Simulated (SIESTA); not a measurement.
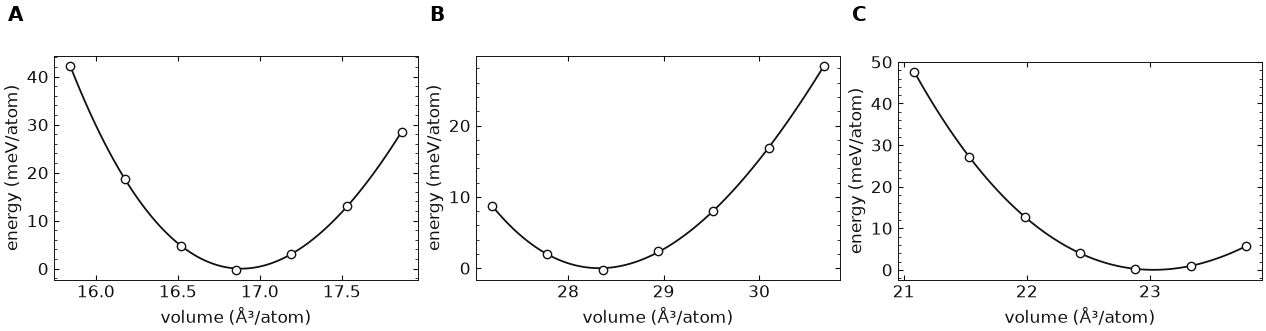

Each panel shows the energy against volume for one of these solids: Au, Fm-3m (No. 225); CdSe, F-43m (No. 216); SnS₂, P-3m1 (No. 164).

How it was computed, with SIESTA 5.4.2: DFT in numerical atomic orbitals with pseudopotentials, no spin polarisation; energies at scaled volumes of the given cell, shape and fractions fixed, counted from the fit's minimum, third-order Birch-Murnaghan fit. Level: SOGGA.

> Match the panels to the solids.

A is Au (energy from −0.19 meV/atom to 42.22 meV/atom, V0 16.89 Å³/atom, B0 183 GPa); B is CdSe (energy from −0.20 meV/atom to 28.38 meV/atom, V0 28.33 Å³/atom, B0 56.9 GPa); C is SnS₂ (energy from 0.23 meV/atom to 47.67 meV/atom, V0 23.03 Å³/atom, B0 79.1 GPa).

For Au, limits of the calculation: short basis over semicore shells; spin-orbit coupling left out, heavy elements.

For SnS₂, limits of the calculation: the atomic fractions, and in a volume scan the shape, are frozen while scaling, which makes layered, chain and framework solids too stiff.

Timing: 3 timed runs behind this (SOGGA equation of state) needed 2 to 4.4 min of wall time each, on one thread of Arm Neoverse V1. The hosts were shared with other jobs.
